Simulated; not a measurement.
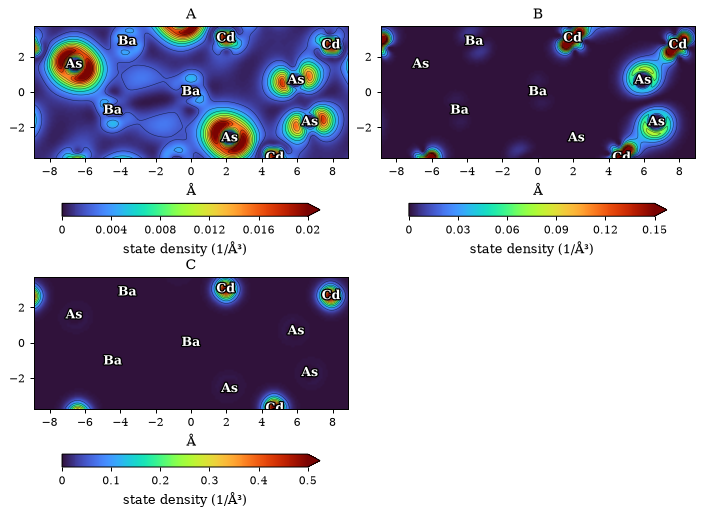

Ba₃Cd₂As₄: densities of the states in three energy windows, on the (010) plane of the conventional cell.

Space group C2/m. No gap opens at this level; semilocal functionals can close small gaps.

Computed with DFT PBE, scalar-relativistic, plane waves, PAW.

In a PAW calculation such maps are meaningful between the atoms, not at the nuclei.

Question: The windows, about the Fermi level, are −9.46 to −9.07 eV, −8.7 to −7.8 eV and −1.2 to 0.0 eV. Which panel shows which?

Answer: Panel A: −1.2 to 0.0 eV, the filled states just under the Fermi level, mainly As 4p (95 %).
Panel B: −9.46 to −9.07 eV, a separate group of bands, mainly As 4s (50 %) and Cd 4d (35 %).
Panel C: −8.7 to −7.8 eV, a separate group of bands, mainly Cd 4d (90 %).
The characters are Löwdin shares on a minimal set of atomic orbitals.

Cost: of two timed runs behind this (inputs of 9 atoms), the shorter took 2.3 min of wall time and the longer 3.3 min, on 2 threads of Arm Neoverse N1. The hosts were shared, so the times are rough. The program was a development build.
